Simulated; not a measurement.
MnSi$_{53}$ (cell charge −1, with a compensating background) (cell with a defect), 54 atoms, a = 11.51 Å, b = 11.51 Å, c = 11.51 Å, α = 60.00°, β = 60.00°, γ = 60.00°.

Spin-polarised.

These are results of DFT, PBE, plane-wave PAW, default files, scalar-relativistic, not measurements.

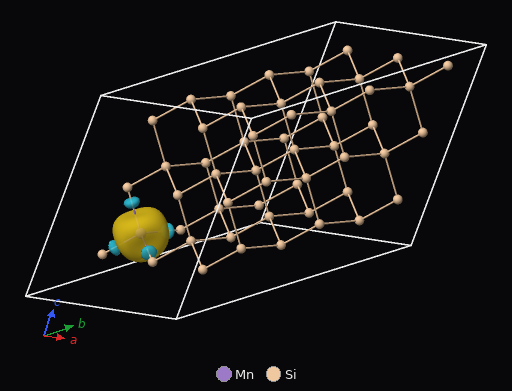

MnSi$_{53}$ (cell charge −1, with a compensating background) (cell with a defect). Isosurfaces of the spin density (up minus down) at +0.04 (yellow) and −0.04 e/Å³ (cyan), seen at an oblique angle. Sticks mark near contacts.

Core electrons are frozen (PAW), and the valence fields are smoothed inside the atomic spheres.

> Which atoms carry the moments, and with what signs?

The largest spin moments sit on Mn: +2.7 μB in one cell of 54 atoms: a single local moment. The cell of the calculation (54 atoms) carries 2.7 μB of net spin moment.

Timing: a run of the calculation behind this (54 atoms in its input) took 51 s of wall time on 4 threads of Arm Neoverse V1, with a peak memory of 4.1 GiB. The host was shared, and the program was a development build.
